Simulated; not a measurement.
```yaml
crystal:
  lattice:
    - [6.12681, 0.00000, 0.00000]
    - [0.00000, 6.12681, 0.00000]
    - [0.00000, 0.00000, 6.34432]
  atoms:
    - { symbol: Zr, position: [0.00000, 0.50000, 0.25000] }
    - { symbol: Zr, position: [0.50000, 0.00000, 0.75000] }
    - { symbol: Zr, position: [0.00000, 0.00000, 0.00000] }
    - { symbol: Zr, position: [0.50000, 0.50000, 0.50000] }
    - { symbol: Si, position: [0.50000, 0.00000, 0.25000] }
    - { symbol: Si, position: [0.00000, 0.50000, 0.75000] }
    - { symbol: Si, position: [0.00000, 0.00000, 0.50000] }
    - { symbol: Si, position: [0.50000, 0.50000, 0.00000] }
    - { symbol: O, position: [0.00000, 0.81561, 0.31897] }
    - { symbol: O, position: [0.50000, 0.31561, 0.81897] }
    - { symbol: O, position: [0.68439, 0.00000, 0.06897] }
    - { symbol: O, position: [0.18439, 0.50000, 0.56897] }
    - { symbol: O, position: [0.00000, 0.18439, 0.31897] }
    - { symbol: O, position: [0.50000, 0.68439, 0.81897] }
    - { symbol: O, position: [0.31561, 0.00000, 0.06897] }
    - { symbol: O, position: [0.81561, 0.50000, 0.56897] }
    - { symbol: O, position: [0.50000, 0.18439, 0.43103] }
    - { symbol: O, position: [0.00000, 0.68439, 0.93103] }
    - { symbol: O, position: [0.18439, 0.00000, 0.68103] }
    - { symbol: O, position: [0.68439, 0.50000, 0.18103] }
    - { symbol: O, position: [0.00000, 0.31561, 0.93103] }
    - { symbol: O, position: [0.50000, 0.81561, 0.43103] }
    - { symbol: O, position: [0.31561, 0.50000, 0.18103] }
    - { symbol: O, position: [0.81561, 0.00000, 0.68103] }
```

Space group I4₁/amd; not relaxed (largest force 0.5 eV/Å); computed pressure about 26 GPa in this cell; PAW files of the earlier set (soft_1).

These are results of DFT PBEsol, scalar-relativistic, plane waves, PAW, not measurements.

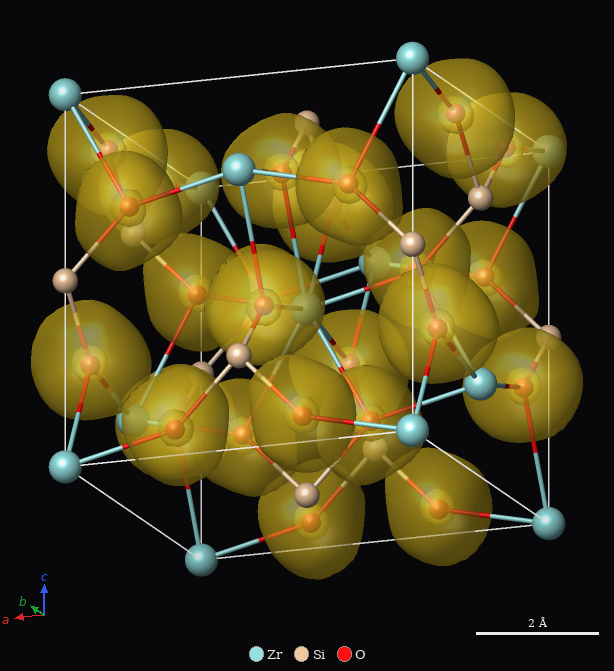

ZrSiO4. Isosurface of the ELF at 0.6 (yellow), seen at an oblique angle. Core shells and regions of very low density are left out. Sticks mark near contacts.

What do the ELF domains correspond to?

The ELF exceeds this value in 16 regions on O in which the atom's valence shell and bonds are merged, counted in one cell of 24 atoms. Any copies at cell faces, edges or corners count once. Along the contacts the grid gives the following. Si–O (1.61 Å): the ELF peaks at about 0.85 between the atoms (a polar covalent bond). Zr–O (1.98 Å): the ELF peaks at about 0.85 in the valence shell of O, 0.6 Å from its nucleus, and drops to about 0.25 between the two atoms: no shared electron pair shows on this line.

Time and hardware: the PBEsol single point behind this (12 atoms in its input) took 11 s of wall time on 4 threads of Arm Neoverse N1, with a peak memory of 0.61 GiB. Launch command: `dft run input.yaml --threads 4 --pin off --max-ram 8192MiB --backend cpu --events-out ev --progress --plain --runs-dir out`. The host was shared, and the program was a development build.
